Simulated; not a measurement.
System: SnO₂, space group R-3m (No. 166).

Starting cell:
```
Sn O
1.0
     1.61709    0.93363    4.80059
    -1.61709    0.93363    4.80059
     0.00000   -1.86726    4.80059
Sn O
1 2
Direct
  0.50000 0.50000 0.50000
  0.76283 0.76283 0.76283
  0.23717 0.23717 0.23717
```

Method: plane-wave DFT, no spin polarisation; energies at scaled volumes of the given cell, shape and fractions fixed, counted from the fit's minimum, third-order Birch-Murnaghan fit. Level: PBE.

k mesh 10×10×10; occupations Fermi–Dirac; smearing width 0.05 eV; potentials built-in PAW; wave cutoff 420 eV; density cutoff 1680 eV.

What does the calculation give for the energy and pressure against volume? The volume takes the values 13.63, 13.92, 14.21, 14.50, 14.79, 15.08, 15.37 Å³/atom.

A third-order Birch–Murnaghan fit gives V0 = 14.44 Å³/atom, B0 = 142 GPa and B′ = 4.8. The energy is 22.74 meV/atom at volume 13.63 Å³/atom and 23.45 meV/atom at 15.37 Å³/atom; the lowest computed point is at volume 14.50 Å³/atom (0.11 meV/atom), and no other minimum shows. The pressure falls from 9.47 GPa at volume 13.63 Å³/atom to −7.64 GPa at 15.37 Å³/atom, and changes sign near 14.44 Å³/atom.

```csv
volume (Å³/atom),energy (meV/atom),pressure (GPa)
13.63,22.74,9.47
13.92,9.04,5.73
14.21,1.72,2.41
14.50,0.11,-0.56
14.79,3.53,-3.20
15.08,11.49,-5.55
15.37,23.45,-7.64
```

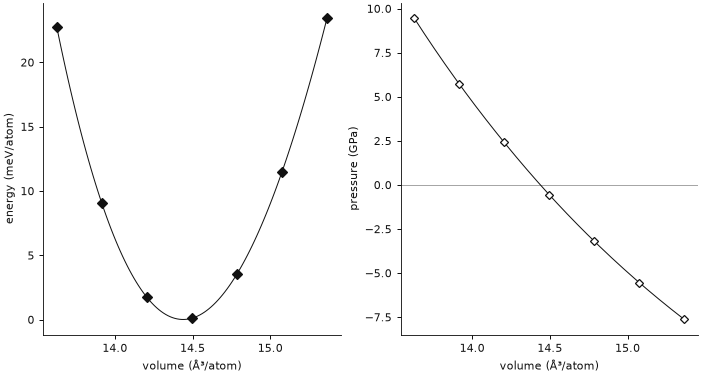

Note: the atomic fractions, and in a volume scan the shape, are frozen while scaling, which makes layered, chain and framework solids too stiff.

Run time: the PBE equation of state behind this (3 atoms in its input) took 22 s of wall time on 2 threads of Arm Neoverse V1. The host was shared, so the time is rough. The program was a development build.
